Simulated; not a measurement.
MgSe, space group F-43m (No. 216), a = 5.938 Å, b = 5.938 Å, c = 5.938 Å, α = 90.00°, β = 90.00°, γ = 90.00°

| site | Wyckoff | x | y | z |
| --- | --- | --- | --- | --- |
| Mg | 4a | 0.0000 | 0.0000 | 0.0000 |
| Se | 4d | 0.2500 | 0.2500 | 0.7500 |

The structure is a calculation's input; it may be strained or unrelaxed.

### Describe the coordination of Mg.

MgSe4: an essentially ideal tetrahedron (coordination number 4, S = 0.00; next best see-saw, S = 9.8). Bonds: 4 × Mg–Se 2.57 Å. The next neighbour, not counted, lies at 4.20 Å.

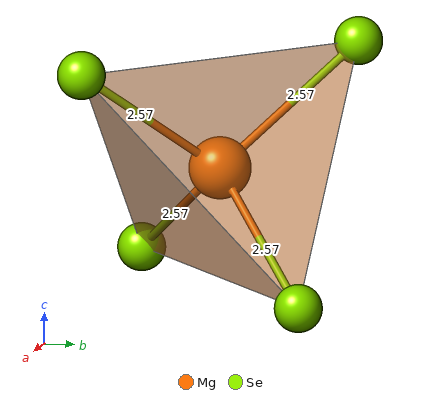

The polyhedron about Mg. Continuous shape measures are computed against ideal polyhedra (0 is ideal; above about 3 the distortion is strong).

The r2SCAN single point behind this (2 atoms in its input) needed 2.7 s on one thread (processor not recorded). The program was a development build.
